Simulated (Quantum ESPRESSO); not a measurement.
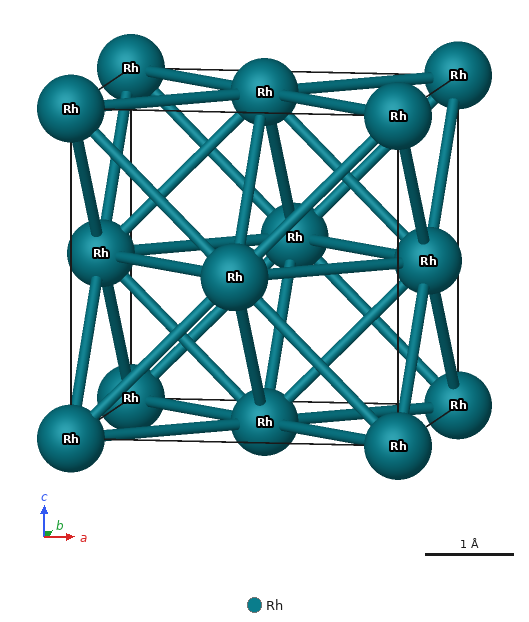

Fig. 1: The structure (ball-and-stick view of the cell 4 times as large as that of the calculation, set on its symmetry axes, seen slightly off an axis). An atom can appear more than once, as a periodic image. Near neighbours in the periodic cell (some may lie outside the picture): Rh has 12 Rh at 2.68 Å.

## Electronic-structure run of Rh (part 1 of 2)

System: Rh (Fm-3m, 1 atom in the cell).
Method: Kohn-Sham DFT of a periodic cell, PBEsol, PseudoDojo 0.4.1 SR PBEsol standard, no spin polarisation (Quantum ESPRESSO 7.5).

The structure derives from an entry of the Crystallography Open Database.

**The program's output**
```
This program is part of the open-source Quantum ESPRESSO suite
     for quantum simulation of materials; please cite
         "P. Giannozzi et al., J. Phys.:Condens. Matter 21 395502 (2009);
         "P. Giannozzi et al., J. Phys.:Condens. Matter 29 465901 (2017);
         "P. Giannozzi et al., J. Chem. Phys. 152 154105 (2020);
          URL
     in publications or presentations arising from this work. More details at

     Message from routine setup:
     using ibrav=0 with symmetry is DISCOURAGED, use correct ibrav instead

     K-points division:     npool     =       2
     Subspace diagonalization in iterative solution of the eigenvalue problem:
     a serial algorithm will be used

     G-vector sticks info
     --------------------
     sticks:   dense  smooth     PW     G-vecs:    dense   smooth      PW
     Sum         625     625    199                10177    10177    1837

     Using Slab Decomposition

     bravais-lattice index     =            0
     lattice parameter (alat)  =       5.0720  a.u.
     unit-cell volume          =      92.2597 (a.u.)^3
     number of atoms/cell      =            1
     number of atomic types    =            1
     number of electrons       =        17.00
     number of Kohn-Sham states=           15
     kinetic-energy cutoff     =      88.0000  Ry
     charge density cutoff     =     352.0000  Ry
     scf convergence threshold =      2.0E-10
     mixing beta               =       0.5000
     number of iterations used =            8  plain     mixing
     Exchange-correlation= PBESOL
                           (   1   4  10   8   0   0   0)

     celldm(1)=   5.071959  celldm(2)=   0.000000  celldm(3)=   0.000000
     celldm(4)=   0.000000  celldm(5)=   0.000000  celldm(6)=   0.000000

     crystal axes: (cart. coord. in units of alat)
               a(1) = (   0.000000   0.707107   0.707107 )
               a(2) = (   0.707107   0.000000   0.707107 )
               a(3) = (   0.707107   0.707107   0.000000 )

     reciprocal axes: (cart. coord. in units 2 pi/alat)
               b(1) = ( -0.707107  0.707107  0.707107 )
               b(2) = (  0.707107 -0.707107  0.707107 )
               b(3) = (  0.707107  0.707107 -0.707107 )

     PseudoPot. # 1 for Rh read from file:
     Rh.upf
     Pseudo is Norm-conserving + core correction, Zval = 17.0
     Generated using ONCVPSP code by D. R. Hamann
     Using radial grid of 1568 points,  6 beta functions with:
                l(1) =   0
                l(2) =   0
                l(3) =   1
                l(4) =   1
                l(5) =   2
                l(6) =   2

     atomic species   valence    mass     pseudopotential
     Rh               17.00   102.90550     Rh( 1.00)

     48 Sym. Ops., with inversion, found

   Cartesian axes

     site n.     atom                  positions (alat units)
         1        Rh     tau(   1) = (   0.0000000   0.0000000   0.0000000  )

     number of k points=    72  Fermi-Dirac smearing, width (Ry)=  0.0037
                       cart. coord. in units 2pi/alat
        k(    1) = (   0.0000000   0.0000000   0.0000000), wk =   0.0011574
        k(    2) = (   0.0589256   0.0589256  -0.0589256), wk =   0.0092593
        k(    3) = (   0.1178511   0.1178511  -0.1178511), wk =   0.0092593
        k(    4) = (   0.1767767   0.1767767  -0.1767767), wk =   0.0092593
        k(    5) = (   0.2357023   0.2357023  -0.2357023), wk =   0.0092593
        k(    6) = (   0.2946278   0.2946278  -0.2946278), wk =   0.0092593
        k(    7) = (  -0.3535534  -0.3535534   0.3535534), wk =   0.0046296
        k(    8) = (   0.1178511   0.0000000  -0.0000000), wk =   0.0069444
        k(    9) = (   0.1767767   0.0589256  -0.0589256), wk =   0.0277778
        k(   10) = (   0.2357023   0.1178511  -0.1178511), wk =   0.0277778
        k(   11) = (   0.2946278   0.1767767  -0.1767767), wk =   0.0277778
        k(   12) = (   0.3535534   0.2357023  -0.2357023), wk =   0.0277778
        k(   13) = (  -0.2946278  -0.4124790   0.4124790), wk =   0.0277778
        k(   14) = (  -0.2357023  -0.3535534   0.3535534), wk =   0.0277778
        k(   15) = (  -0.1767767  -0.2946278   0.2946278), wk =   0.0277778
        k(   16) = (  -0.1178511  -0.2357023   0.2357023), wk =   0.0277778
        k(   17) = (  -0.0589256  -0.1767767   0.1767767), wk =   0.0277778
        k(   18) = (  -0.0000000  -0.1178511   0.1178511), wk =   0.0138889
        k(   19) = (   0.2357023   0.0000000  -0.0000000), wk =   0.0069444
        k(   20) = (   0.2946278   0.0589256  -0.0589256), wk =   0.0277778
        k(   21) = (   0.3535534   0.1178511  -0.1178511), wk =   0.0277778
        k(   22) = (   0.4124790   0.1767767  -0.1767767), wk =   0.0277778
        k(   23) = (  -0.2357023  -0.4714045   0.4714045), wk =   0.0277778
        k(   24) = (  -0.1767767  -0.4124790   0.4124790), wk =   0.0277778
        k(   25) = (  -0.1178511  -0.3535534   0.3535534), wk =   0.0277778
        k(   26) = (  -0.0589256  -0.2946278   0.2946278), wk =   0.0277778
        k(   27) = (   0.0000000  -0.2357023   0.2357023), wk =   0.0138889
        k(   28) = (   0.3535534   0.0000000   0.0000000), wk =   0.0069444
        k(   29) = (   0.4124790   0.0589256  -0.0589256), wk =   0.0277778
        k(   30) = (   0.4714045   0.1178511  -0.1178511), wk =   0.0277778
        k(   31) = (  -0.1767767  -0.5303301   0.5303301), wk =   0.0277778
        k(   32) = (  -0.1178511  -0.4714045   0.4714045), wk =   0.0277778
        k(   33) = (  -0.0589256  -0.4124790   0.4124790), wk =   0.0277778
        k(   34) = (   0.0000000  -0.3535534   0.3535534), wk =   0.0138889
        k(   35) = (   0.4714045   0.0000000  -0.0000000), wk =   0.0069444
        k(   36) = (   0.5303301   0.0589256  -0.0589256), wk =   0.0277778
        k(   37) = (  -0.1178511  -0.5892557   0.5892557), wk =   0.0277778
        k(   38) = (  -0.0589256  -0.5303301   0.5303301), wk =   0.0277778
        k(   39) = (  -0.0000000  -0.4714045   0.4714045), wk =   0.0138889
        k(   40) = (   0.5892557   0.0000000  -0.0000000), wk =   0.0069444
        k(   41) = (  -0.0589256  -0.6481812   0.6481812), wk =   0.0277778
        k(   42) = (   0.0000000  -0.5892557   0.5892557), wk =   0.0138889
        k(   43) = (  -0.7071068   0.0000000   0.0000000), wk =   0.0034722
        k(   44) = (   0.2357023   0.1178511   0.0000000), wk =   0.0277778
        k(   45) = (   0.2946278   0.1767767  -0.0589256), wk =   0.0555556
        k(   46) = (   0.3535534   0.2357023  -0.1178511), wk =   0.0555556
        k(   47) = (  -0.2946278  -0.4124790   0.5303301), wk =   0.0555556
        k(   48) = (  -0.2357023  -0.3535534   0.4714045), wk =   0.0277778
        k(   49) = (   0.3535534   0.1178511   0.0000000), wk =   0.0277778
        k(   50) = (   0.4124790   0.1767767  -0.0589256), wk =   0.0555556
        k(   51) = (  -0.2357023  -0.4714045   0.5892557), wk =   0.0555556
        k(   52) = (  -0.1767767  -0.4124790   0.5303301), wk =   0.0555556
        k(   53) = (  -0.1178511  -0.3535534   0.4714045), wk =   0.0555556
        k(   54) = (  -0.0589256  -0.2946278   0.4124790), wk =   0.0555556
        k(   55) = (   0.0000000  -0.2357023   0.3535534), wk =   0.0277778
        k(   56) = (   0.4714045   0.1178511  -0.0000000), wk =   0.0277778
        k(   57) = (  -0.1767767  -0.5303301   0.6481812), wk =   0.0555556
        k(   58) = (  -0.1178511  -0.4714045   0.5892557), wk =   0.0555556
        k(   59) = (  -0.0589256  -0.4124790   0.5303301), wk =   0.0555556
        k(   60) = (   0.0000000  -0.3535534   0.4714045), wk =   0.0277778
        k(   61) = (  -0.1178511  -0.5892557   0.7071068), wk =   0.0277778
        k(   62) = (  -0.0589256  -0.5303301   0.6481812), wk =   0.0555556
        k(   63) = (  -0.0000000  -0.4714045   0.5892557), wk =   0.0277778
        k(   64) = (  -0.7071068   0.1178511  -0.0000000), wk =   0.0138889
        k(   65) = (  -0.2357023  -0.4714045   0.7071068), wk =   0.0277778
        k(   66) = (  -0.1767767  -0.4124790   0.6481812), wk =   0.0555556
        k(   67) = (  -0.1178511  -0.3535534   0.5892557), wk =   0.0277778
        k(   68) = (  -0.1178511  -0.4714045   0.7071068), wk =   0.0277778
        k(   69) = (  -0.0589256  -0.4124790   0.6481812), wk =   0.0555556
        k(   70) = (   0.0000000  -0.3535534   0.5892557), wk =   0.0277778
        k(   71) = (  -0.7071068   0.2357023   0.0000000), wk =   0.0138889
        k(   72) = (  -0.7071068   0.3535534   0.0000000), wk =   0.0069444

     Dense  grid:    10177 G-vectors     FFT dimensions: (  32,  32,  32)

     Initial potential from superposition of free atoms

     starting charge      16.9994, renormalised to      17.0000
     Starting wfcs are   10 randomized atomic wfcs +    5 random wfcs

     Self-consistent Calculation

     iteration #  1     ecut=    88.00 Ry     beta= 0.50
     Davidson diagonalization with overlap
     ethr =  1.00E-02,  avg # of iterations =  4.2

     Threshold (ethr) on eigenvalues was too large:
     Diagonalizing with lowered threshold

     Davidson diagonalization with overlap
     ethr =  7.57E-04,  avg # of iterations =  1.0

     total energy              =    -234.39717728 Ry
     estimated scf accuracy    <       0.12880644 Ry

     iteration #  2     ecut=    88.00 Ry     beta= 0.50
     Davidson diagonalization with overlap
     ethr =  7.58E-04,  avg # of iterations =  2.0

     total energy              =    -234.42975897 Ry
     estimated scf accuracy    <       0.00909754 Ry

     iteration #  3     ecut=    88.00 Ry     beta= 0.50
     Davidson diagonalization with overlap
     ethr =  5.35E-05,  avg # of iterations =  2.0

     total energy              =    -234.43133499 Ry
     estimated scf accuracy    <       0.00054990 Ry

     iteration #  4     ecut=    88.00 Ry     beta= 0.50
     Davidson diagonalization with overlap
     ethr =  3.23E-06,  avg # of iterations =  3.2

     total energy              =    -234.43139231 Ry
     estimated scf accuracy    <       0.00001215 Ry

     iteration #  5     ecut=    88.00 Ry     beta= 0.50
     Davidson diagonalization with overlap
     ethr =  7.15E-08,  avg # of iterations =  1.8

     total energy              =    -234.43139311 Ry
     estimated scf accuracy    <       0.00000124 Ry

     iteration #  6     ecut=    88.00 Ry     beta= 0.50
     Davidson diagonalization with overlap
     ethr =  7.27E-09,  avg # of iterations =  2.0

     total energy              =    -234.43139334 Ry
     estimated scf accuracy    <       0.00000006 Ry

     iteration #  7     ecut=    88.00 Ry     beta= 0.50
     Davidson diagonalization with overlap
     ethr =  3.38E-10,  avg # of iterations =  1.3

     total energy              =    -234.43139334 Ry
     estimated scf accuracy    <       0.00000001 Ry

     iteration #  8     ecut=    88.00 Ry     beta= 0.50
     Davidson diagonalization with overlap
     ethr =  8.06E-11,  avg # of iterations =  2.0

     total energy              =    -234.43139334 Ry
     estimated scf accuracy    <          6.9E-10 Ry

     iteration #  9     ecut=    88.00 Ry     beta= 0.50
     Davidson diagonalization with overlap
     ethr =  4.07E-12,  avg # of iterations =  1.1

     End of self-consistent calculation

          k = 0.0000 0.0000 0.0000 (  1243 PWs)   bands (ev):

   -56.1972 -23.6712 -23.6712 -23.6712  14.5831  19.5434  19.5434  19.5434
    21.6759  21.6759  38.7783  44.2139  44.2139  44.2139  49.8344

          k = 0.0589 0.0589-0.0589 (  1279 PWs)   bands (ev):

   -56.1895 -23.7232 -23.6782 -23.6782  14.8610  19.4230  19.6508  19.6508
    21.6182  21.6182  39.1698  42.8103  44.6131  44.6131  51.1197

          k = 0.1179 0.1179-0.1179 (  1291 PWs)   bands (ev):

   -56.1684 -23.8639 -23.6974 -23.6974  15.6006  19.2072  19.8689  19.8689
    21.5689  21.5689  39.9512  40.4638  45.7140  45.7140  49.8367

          k = 0.1768 0.1768-0.1768 (  1293 PWs)   bands (ev):

   -56.1394 -24.0533 -23.7234 -23.7234  16.3865  19.4012  19.9131  19.9131
    21.8375  21.8375  37.8006  40.3268  47.0955  47.0955  48.8312

          k = 0.2357 0.2357-0.2357 (  1284 PWs)   bands (ev):

   -56.1103 -24.2397 -23.7493 -23.7493  16.6155  19.7343  19.7343  20.6120
    22.4368  22.4368  35.1064  39.4582  46.2644  46.2644  49.5348

          k = 0.2946 0.2946-0.2946 (  1287 PWs)   bands (ev):

   -56.0889 -24.3743 -23.7682 -23.7682  16.5176  19.5454  19.5454  22.3562
    23.0157  23.0157  32.5513  38.5783  44.6444  44.6444  50.8267

          k =-0.3536-0.3536 0.3536 (  1260 PWs)   bands (ev):

   -56.0810 -24.4232 -23.7751 -23.7751  16.4550  19.4712  19.4712  23.2534
    23.2534  23.3166  31.3154  38.2586  44.0334  44.0334  51.3515

          k = 0.1179 0.0000-0.0000 (  1287 PWs)   bands (ev):

   -56.1870 -23.7217 -23.6899 -23.6899  14.9540  19.2970  19.7366  19.7366
    21.4148  21.7701  39.3159  43.1775  44.2328  44.2328  52.0287

          k = 0.1768 0.0589-0.0589 (  1297 PWs)   bands (ev):

   -56.1703 -23.8263 -23.7131 -23.7032  15.5490  19.0312  19.9624  19.9766
    21.2035  21.8525  40.0644  41.3482  44.4700  45.0883  50.7247

          k = 0.2357 0.1179-0.1179 (  1303 PWs)   bands (ev):

   -56.1439 -23.9959 -23.7414 -23.7255  16.3847  18.9278  19.9748  20.1195
    21.4488  22.0963  38.8415  40.6917  44.8748  46.0941  49.3113

          k = 0.2946 0.1768-0.1768 (  1294 PWs)   bands (ev):

   -56.1148 -24.1789 -23.7673 -23.7556  16.8102  19.5843  19.6869  20.0137
    22.3533  22.6071  36.1506  40.0653  44.5679  46.1848  49.7434

          k = 0.3536 0.2357-0.2357 (  1290 PWs)   bands (ev):

   -56.0908 -24.3267 -23.7853 -23.7839  16.7527  19.4113  19.8109  20.8159
    23.1078  23.6548  33.3758  39.1156  43.7566  44.7593  50.4693

          k =-0.2946-0.4125 0.4125 (  1279 PWs)   bands (ev):

   -56.0785 -24.4018 -23.8065 -23.7868  16.6621  19.2869  19.6707  21.6762
    23.2686  24.8742  31.4212  38.6170  43.4198  43.5488  51.2352

          k =-0.2357-0.3536 0.3536 (  1286 PWs)   bands (ev):

   -56.0811 -24.3856 -23.8134 -23.7753  16.6924  19.3409  19.6675  21.6082
    22.9501  24.7139  31.9045  38.7025  42.9986  44.4282  50.7747

          k =-0.1768-0.2946 0.2946 (  1290 PWs)   bands (ev):

   -56.0980 -24.2824 -23.8039 -23.7524  16.8159  19.5372  19.8110  20.5694
    22.2793  23.6896  34.3024  39.3415  43.5706  46.3514  48.8847

          k =-0.1179-0.2357 0.2357 (  1295 PWs)   bands (ev):

   -56.1245 -24.1187 -23.7799 -23.7241  16.7720  19.3102  19.8611  20.0310
    21.5513  22.7496  37.0787  40.2526  44.7185  46.8639  48.6030

          k =-0.0589-0.1768 0.1768 (  1300 PWs)   bands (ev):

   -56.1536 -23.9381 -23.7466 -23.6981  16.1202  18.9801  19.9836  20.0659
    21.1900  22.0669  39.5790  40.4944  44.5980  47.2846  47.6004

          k =-0.0000-0.1179 0.1179 (  1287 PWs)   bands (ev):

   -56.1773 -23.7926 -23.7094 -23.6812  15.3006  19.2063  19.8048  19.8562
    21.3582  21.7573  39.7364  41.6689  44.2246  45.6850  50.3387

          k = 0.2357 0.0000-0.0000 (  1303 PWs)   bands (ev):

   -56.1588 -23.8572 -23.7409 -23.7409  15.9440  18.6745  20.3015  20.3015
    20.8266  22.0340  40.7418  41.9297  43.6369  43.6369  51.4068

          k = 0.2946 0.0589-0.0589 (  1298 PWs)   bands (ev):

   -56.1369 -23.9790 -23.7732 -23.7684  16.6370  18.3612  20.1740  20.6035
    21.2402  22.2700  40.1581  41.4636  43.0219  43.8175  50.3399

          k = 0.3536 0.1179-0.1179 (  1296 PWs)   bands (ev):

   -56.1105 -24.1327 -23.8037 -23.8013  17.1667  18.4591  19.7282  20.6206
    22.5123  22.7319  37.4469  40.8998  42.4157  44.2893  50.5272

          k = 0.4125 0.1768-0.1768 (  1280 PWs)   bands (ev):

   -56.0865 -24.2673 -23.8469 -23.8179  17.1760  18.9202  19.6814  20.4376
    23.1959  24.2766  34.4282  39.8463  41.9687  43.7573  51.0381

          k =-0.2357-0.4714 0.4714 (  1286 PWs)   bands (ev):

   -56.0715 -24.3474 -23.8871 -23.8185  17.1289  18.8618  20.2459  20.3174
    23.3114  26.2021  31.8241  39.0985  42.1457  42.5088  51.3472

          k =-0.1768-0.4125 0.4125 (  1279 PWs)   bands (ev):

   -56.0696 -24.3540 -23.9119 -23.8030  17.1962  18.8761  20.1548  20.5600
    22.9365  26.7781  31.4117  38.7549  41.6277  43.2655  50.9585

          k =-0.1179-0.3536 0.3536 (  1287 PWs)   bands (ev):

   -56.0812 -24.2885 -23.9118 -23.7755  17.3735  19.0768  20.0287  20.2121
    22.1991  25.5146  33.7043  38.8209  41.6485  45.2583  48.7057

          k =-0.0589-0.2946 0.2946 (  1291 PWs)   bands (ev):

   -56.1033 -24.1729 -23.8813 -23.7433  17.5058  18.9420  19.5492  20.4192
    21.3529  24.1399  36.5456  39.2780  42.6742  46.2395  47.5908

          k = 0.0000-0.2357 0.2357 (  1293 PWs)   bands (ev):

   -56.1298 -24.0446 -23.8209 -23.7149  16.9738  18.6801  19.8592  20.5327
    20.8287  22.9440  38.6697  40.1463  44.4425  44.7174  48.4819
```

Run time: the PBEsol band structure behind this took 8.9 s (wall time) on 2 MPI ranks of AMD EPYC 9R45 (Zen 5). The host was shared with other jobs.
